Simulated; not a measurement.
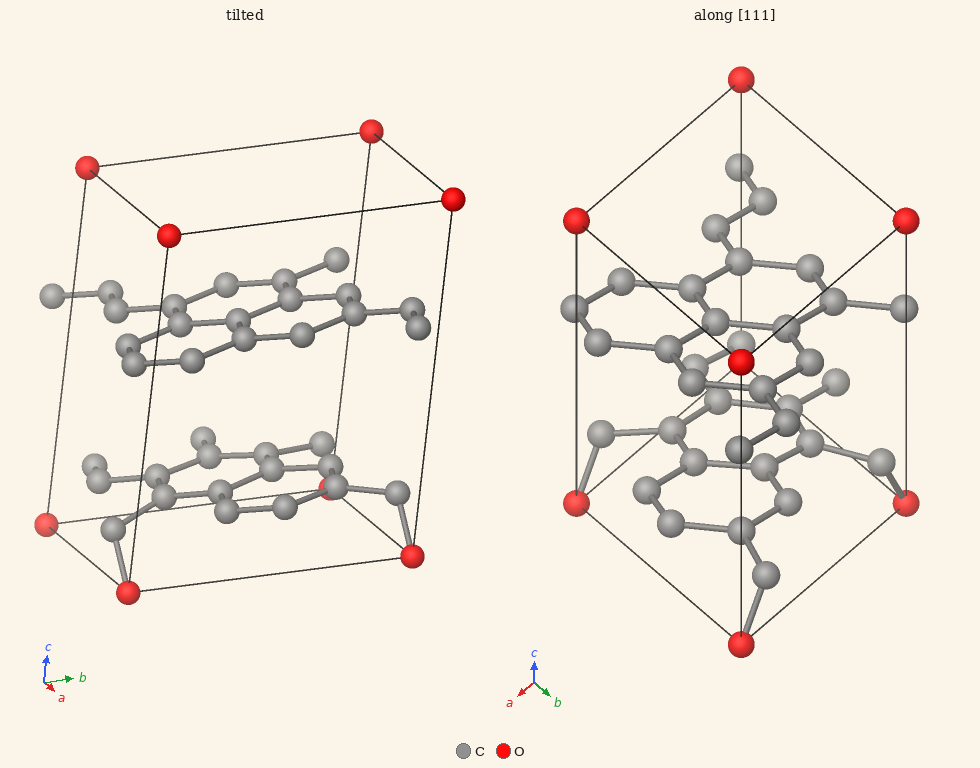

An orthographic ball-and-stick view of the structure, slightly off an axis and along [111]. Lines trace the edges of the simulation cell. Cell: a = 6.526 Å, b = 6.526 Å, c = 9.367 Å, α = 69.61°, β = 69.61°, γ = 60.00°.

What structure is drawn here?

The formula is C$_{28}$O. All rotations and mirrors are lost; the group is P1. In the cell are 28 C, 1 O, which makes 1 formula unit. Each O has two C in a bent arrangement at about 1.5 Å. The contacts within bonding distance build C14O and C layers parallel to (001).

Its origin is a structure listed in the Materials Project, repeated into a supercell with a point defect put in. Later steps of the study changed the cell or its atoms. The atoms were relaxed in a fixed cell with the program, DFT PBE, scalar-relativistic, plane waves, PAW.

Timing: the PBE relaxation behind this (29 atoms in its input) needed 3.5 min (wall time) on 4 threads of Intel Xeon 6975P-C (Granite Rapids), with a peak memory of 1.5 GiB. The host was shared, and the program was a development build.
